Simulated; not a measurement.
# GaN: single-point calculation (part 2 of 2)

The same run, continued: GaN (slab, 20 atoms in the cell); DFT PBE, scalar-relativistic, plane waves, PAW, no spin polarisation; cutoff 420 eV, 7×6×1 k-mesh, Gaussian smearing of 0.1 eV. The structure derives from an entry of the Crystallography Open Database. It belongs to a series of runs on one base structure; here: the substrate alone at its places in the stack.

Geometry of the input (Å; fractional positions):
```
5.2430  0.0000  0.0000
0.0000  5.5745  0.0000
0.0000  0.0000  28.9001
Ga 0.9884  0.8684  0.2707
Ga 0.4887  0.1321  0.2706
N  0.3367  0.8312  0.2626
N  0.8368  0.1694  0.2623
Ga 0.9629  0.3364  0.3166
Ga 0.4628  0.6642  0.3169
N  0.3390  0.3339  0.3184
N  0.8390  0.6665  0.3185
Ga 0.9644  0.8352  0.3752
Ga 0.4642  0.1648  0.3751
N  0.3410  0.8312  0.3742
N  0.8409  0.1688  0.3737
Ga 0.9630  0.3339  0.4296
Ga 0.4638  0.6646  0.4301
N  0.3379  0.3343  0.4305
N  0.8383  0.6659  0.4306
Ga 0.9651  0.8355  0.4863
Ga 0.4637  0.1600  0.4850
N  0.3318  0.8362  0.4833
N  0.8310  0.1608  0.4827
```

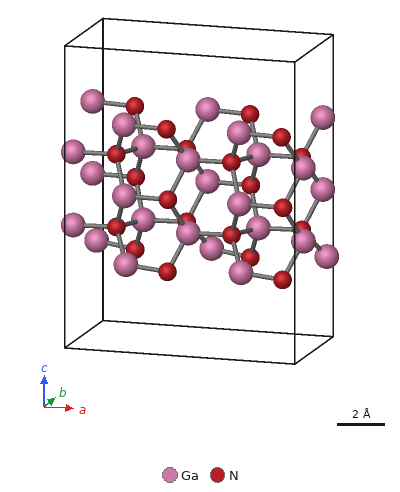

**Figure 1.** The structure (ball-and-stick view of the 2 × 1 repeat of the cell, with the vacuum cut short, seen slightly off an axis).

The program's output, continued:
```
  k-point 0: bands = ["-16.9894", "-16.6342", "-16.4028", "-16.3377", "-16.3023", "-16.2216", "-16.2096", "-16.1322", "-15.9779", "-15.9303", "-15.1187", "-15.1019", "-15.0772", "-15.0747", "-15.0716", "-15.0051", "-14.9964", "-14.9844", "-14.9807", "-14.9645", "-14.9471", "-14.9428", "-14.9329", "-14.9119", "-14.9051", "-14.8688", "-14.8552", "-14.8366", "-14.8275", "-14.7982", "-14.7861", "-14.7769", "-14.7434", "-14.7385", "-14.7277", "-14.7084", "-14.7070", "-14.6943", "-14.6571", "-14.6469", "-14.6299", "-14.6004", "-14.5908", "-14.5616", "-14.5538", "-14.5204", "-14.5040", "-14.4983", "-14.4957", "-14.4779", "-14.4595", "-14.3369", "-13.4236", "-13.2486", "-13.1695", "-12.9018", "-12.8137", "-12.7826", "-12.6743", "-12.4063", "-8.0455", "-7.4440", "-7.3174", "-6.6840", "-6.4840", "-6.4304", "-6.3745", "-6.0347", "-5.8212", "-5.2357", "-4.9938", "-4.8414", "-4.6172", "-4.4164", "-4.1937", "-3.9635", "-3.7744", "-3.7183", "-3.4530", "-3.2198", "-3.1264", "-2.9667", "-2.4810", "-2.1884", "-2.1494", "-2.0788", "-1.6216", "-1.6069", "-1.3757", "-1.2721", "-0.2704", "0.9380", "1.1226", "2.1360", "2.8287", "3.4691", "3.6754", "4.0853", "4.1698", "4.2006", "4.3891", "4.4820", "4.8924", "5.0015", "5.0611", "5.4466", "5.6093", "5.8098", "5.9691", "6.1097"]
  k-point 1: bands = ["-16.9375", "-16.6144", "-16.4149", "-16.3533", "-16.3015", "-16.2434", "-16.1946", "-16.1302", "-15.9773", "-15.9289", "-15.1183", "-15.0998", "-15.0769", "-15.0739", "-15.0658", "-14.9995", "-14.9938", "-14.9838", "-14.9790", "-14.9650", "-14.9475", "-14.9430", "-14.9309", "-14.9113", "-14.9002", "-14.8705", "-14.8457", "-14.8294", "-14.8210", "-14.8007", "-14.7868", "-14.7785", "-14.7452", "-14.7300", "-14.7283", "-14.7156", "-14.6983", "-14.6844", "-14.6569", "-14.6417", "-14.6255", "-14.6028", "-14.5918", "-14.5613", "-14.5487", "-14.5215", "-14.5084", "-14.4999", "-14.4929", "-14.4794", "-14.4570", "-14.3080", "-13.5710", "-13.3890", "-13.1630", "-13.1241", "-12.7687", "-12.6670", "-12.5744", "-12.4315", "-7.9592", "-7.3217", "-7.2514", "-6.8741", "-6.7360", "-6.3212", "-6.2170", "-5.8465", "-5.5082", "-5.4249", "-5.1351", "-5.0484", "-4.6776", "-4.5512", "-4.0622", "-3.8403", "-3.7256", "-3.4507", "-3.3419", "-3.2212", "-3.1145", "-2.8931", "-2.6227", "-2.5152", "-2.0775", "-1.9494", "-1.9163", "-1.5911", "-1.4028", "-1.3273", "0.1337", "0.9940", "1.2597", "2.2020", "2.8473", "3.5723", "3.8251", "4.1337", "4.2141", "4.3297", "4.3869", "4.5246", "4.8672", "4.9390", "5.0472", "5.1501", "5.3032", "5.6510", "5.7224", "6.0707"]
  k-point 2: bands = ["-16.8026", "-16.5691", "-16.4773", "-16.3861", "-16.2989", "-16.2628", "-16.1842", "-16.1269", "-15.9758", "-15.9262", "-15.1179", "-15.0958", "-15.0760", "-15.0694", "-15.0583", "-14.9909", "-14.9869", "-14.9845", "-14.9735", "-14.9637", "-14.9502", "-14.9443", "-14.9280", "-14.9094", "-14.8902", "-14.8707", "-14.8413", "-14.8160", "-14.8052", "-14.7927", "-14.7866", "-14.7778", "-14.7521", "-14.7336", "-14.7185", "-14.7049", "-14.6693", "-14.6590", "-14.6414", "-14.6368", "-14.6252", "-14.6027", "-14.5914", "-14.5615", "-14.5396", "-14.5244", "-14.5117", "-14.4993", "-14.4958", "-14.4820", "-14.4508", "-14.1870", "-14.0518", "-13.5567", "-13.3235", "-12.9994", "-12.7100", "-12.6775", "-12.5482", "-12.4676", "-7.7129", "-7.2155", "-7.1298", "-7.0631", "-6.9714", "-6.0563", "-5.9518", "-5.7970", "-5.5540", "-5.4416", "-5.2199", "-4.9626", "-4.7141", "-4.4490", "-4.2699", "-4.0150", "-3.6133", "-3.5253", "-3.2533", "-3.1731", "-2.8387", "-2.8011", "-2.7220", "-2.4234", "-2.3512", "-1.9679", "-1.8458", "-1.6260", "-1.4947", "-1.4169", "0.5901", "1.0180", "1.6690", "2.2666", "2.9917", "3.7956", "3.9958", "4.1121", "4.2950", "4.3970", "4.5395", "4.6573", "4.7011", "4.7976", "4.8815", "5.0466", "5.1983", "5.4266", "5.6361", "5.7974"]
  k-point 21: bands = ["-16.6112", "-16.4860", "-16.4294", "-16.3648", "-16.2493", "-16.2231", "-16.1878", "-16.1675", "-15.9346", "-15.8867", "-15.1390", "-15.1329", "-15.0682", "-15.0656", "-15.0575", "-15.0534", "-14.9826", "-14.9786", "-14.9690", "-14.9615", "-14.9256", "-14.9143", "-14.9009", "-14.8855", "-14.8662", "-14.8610", "-14.8278", "-14.8214", "-14.7984", "-14.7965", "-14.7853", "-14.7746", "-14.7663", "-14.7494", "-14.7217", "-14.7138", "-14.6786", "-14.6722", "-14.6703", "-14.6605", "-14.6081", "-14.6032", "-14.5586", "-14.5481", "-14.5342", "-14.5277", "-14.5009", "-14.4962", "-14.4918", "-14.4833", "-14.4343", "-14.1583", "-13.9724", "-13.6565", "-13.2909", "-13.1269", "-13.0666", "-12.9522", "-12.8969", "-12.8234", "-7.5291", "-7.3263", "-7.2544", "-7.1432", "-6.9324", "-6.6892", "-6.0514", "-5.7656", "-5.5848", "-4.7735", "-4.6434", "-4.4241", "-4.2901", "-3.9925", "-3.6437", "-3.5754", "-3.2551", "-3.1882", "-3.1173", "-3.0374", "-2.9533", "-2.8800", "-2.6465", "-2.6018", "-2.4687", "-2.3936", "-1.9195", "-1.8394", "-1.5635", "-1.4323", "0.7293", "0.8721", "2.1098", "2.1597", "3.3287", "3.5381", "3.8160", "3.8596", "3.9613", "4.2173", "4.4651", "4.6797", "4.7310", "4.9348", "5.0501", "5.3422", "5.4449", "5.4672", "6.0175", "6.0406"]
```

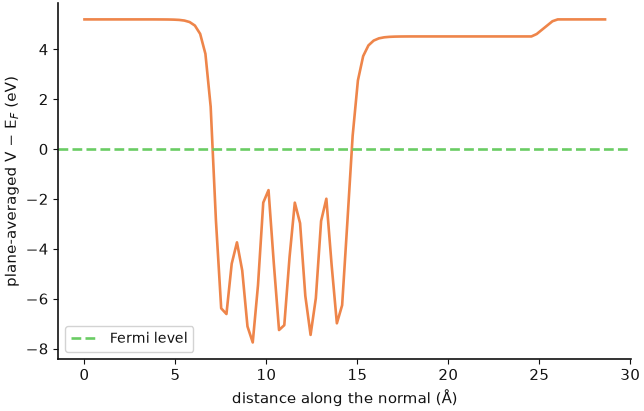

**Figure 2.** Plane average of the electrostatic potential energy of an electron across the cell, from the Fermi level. The vacuum level lies 4.52 eV above the Fermi level on the upper side and 5.20 eV on the lower.

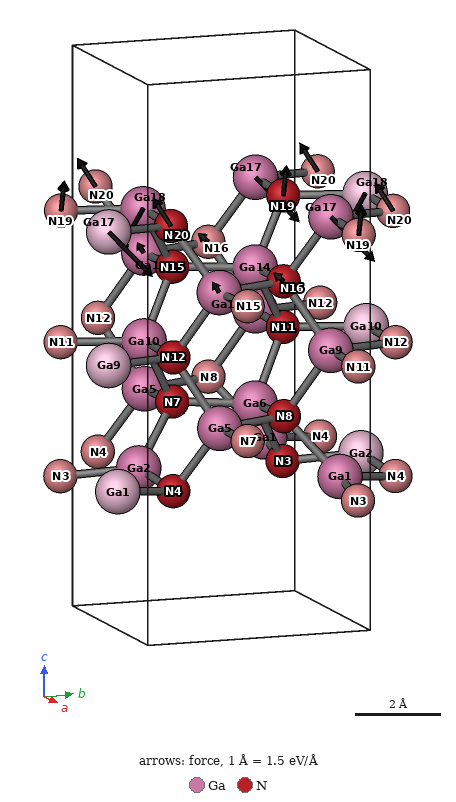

**Figure 3.** Forces on the atoms as black arrows (ball-and-stick view of the cell of the calculation, with the vacuum cut short, seen slightly off an axis; neighbours outside the cell are drawn fainter; atoms are numbered from 1 in the order of the input); the smallest are left out. The largest act on Ga17 (2.24 eV/Å); Ga18 (2.05 eV/Å); N20 (1.26 eV/Å); N19 (1.24 eV/Å). The geometry is not a stationary point of this energy.

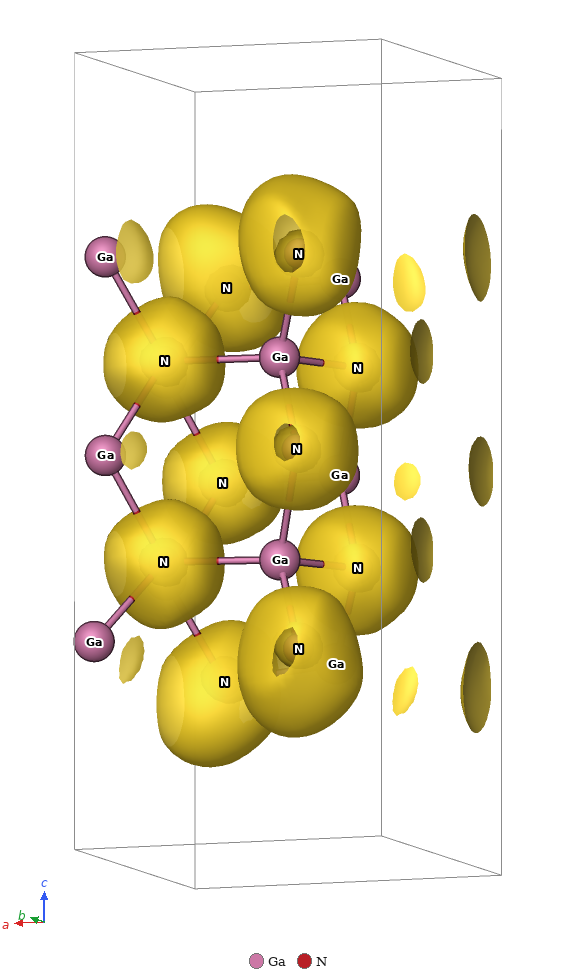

**Figure 4.** Isosurface of the ELF at 0.6 (yellow), seen at an oblique angle. Core shells and regions of very low density are left out. Sticks mark near contacts. Counts are for one cell; the picture repeats the cell along the surface.  Values along some short contacts: Ga–N (1.85 Å): the ELF is about 0.50 at the midpoint. Ga–N (1.92 Å): the ELF is about 0.50 at the midpoint. The fields are those of the smooth PAW valence density.

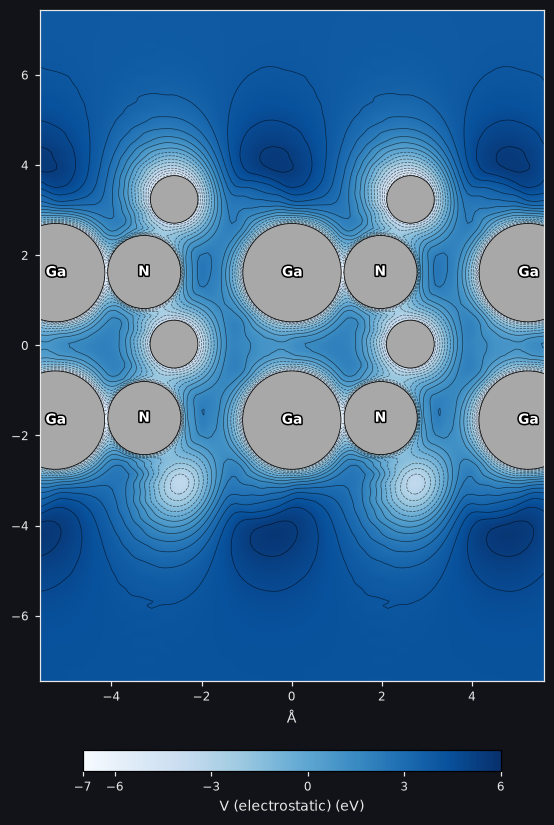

**Figure 5.** Electrostatic potential energy of an electron on the (010) plane of the calculation cell, a cut from vacuum to vacuum. Grey discs, where drawn, cover atomic cores. Atoms in the plane: Ga and N.

Time and hardware: a run of the PBE single point behind this (20 atoms in its input) took 43 s on 8 threads of Intel Xeon at 2.7 GHz, with a peak memory of 4 GiB. Launch command: `dft run input.yaml --threads 8 --pin off --max-ram 20480MiB --backend cpu --events-out ev --progress --plain --runs-dir out`. The host was shared, and the program was a development build.
